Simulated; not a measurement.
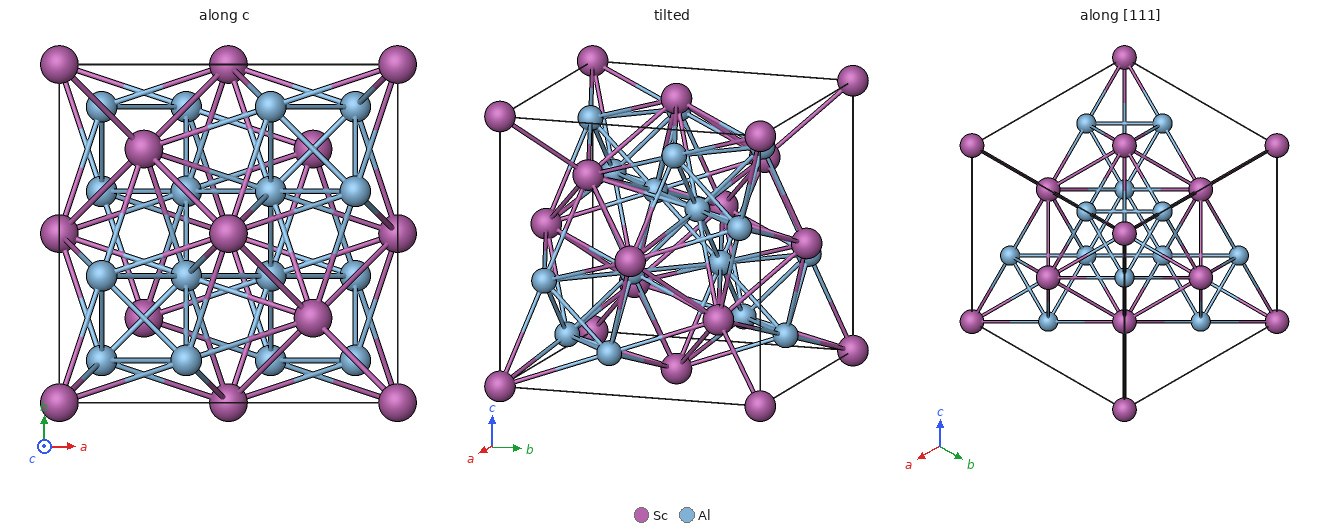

An orthographic ball-and-stick view of the structure, along the c axis, slightly off an axis and along [111]. The wireframe shows the conventional unit cell.

Notes on the structure:

Its composition is ScAl₂. It takes space group Fd-3m (No. 227) on a face-centred cubic lattice. The arrangement is known as cubic Laves phase (C15, MgCu₂ type). The cell comprises 8 formula units: 8 Sc, 16 Al. The neighbours of Sc are twelve Al and four Sc. Every Al atom has six Sc and six Al as neighbours. The bonds build a three-dimensional framework.

The initial geometry was a structure listed in the Materials Project. Earlier steps of the study, as a rule a relaxation of our own, may have changed the cell and positions, so they can lie some per cent off the listed ones. The program was used for an electronic-structure calculation on it.

Run time: a run of the PBEsol single point behind this (6 atoms in its input) needed 7.6 s (wall time) on one thread of Intel Xeon Platinum 8259CL (Skylake/Cascade Lake), with a peak memory of 0.45 GiB. The host was shared with other jobs. The program was a development build.
